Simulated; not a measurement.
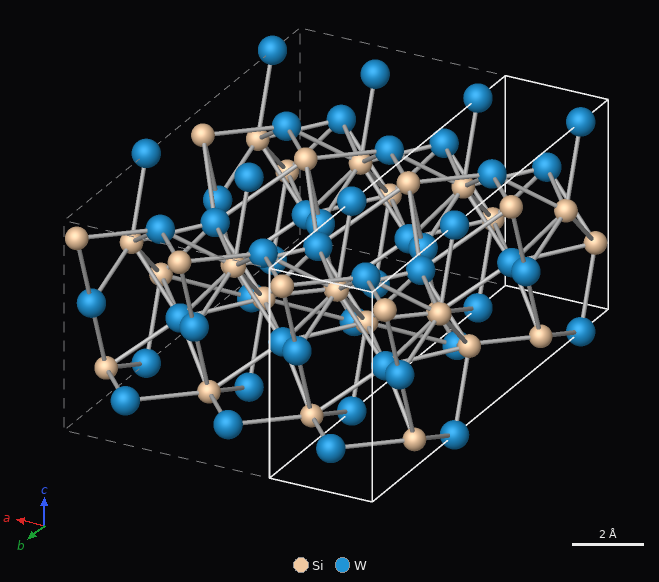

An orthographic ball-and-stick view of the structure, from a general direction. The structure is repeated 3×1×1 times; solid lines mark one conventional unit cell.

Si$_{2}$W$_{3}$, space group Pmc2_1 (No. 26), a = 3.31 Å, b = 14.26 Å, c = 6.63 Å, α = 90.00°, β = 90.00°, γ = 90.00°.

Run with DFT PBE, scalar-relativistic, plane waves, PAW and these settings: plane waves up to 420 eV, k-points about 0.16 Å⁻¹ apart, Gaussian smearing of 0.15 eV, no spin polarisation.

### What is the band gap, if any?

No gap: in this calculation bands cross the Fermi level.

### What is the computed pressure?

The computed pressure is -6.7 GPa (stretched: it would shrink).

The cell started as a structure listed in the Materials Project. The crystal was then opened or pressed together across a cut. It was the input of a calculation with the program.

At this level of theory the run's own cell isn't at rest (stretched, at -7 GPa and forces up to 2.2 eV/Å), so its distances can differ from those at equilibrium, the more so the softer the solid.

Cost: the PBE single point behind this (20 atoms in its input) needed 1.8 min of wall time on 2 threads of Intel Xeon at 2.7 GHz, with a peak memory of 1.7 GiB. The host was shared, so the time is rough. The program was a development build.
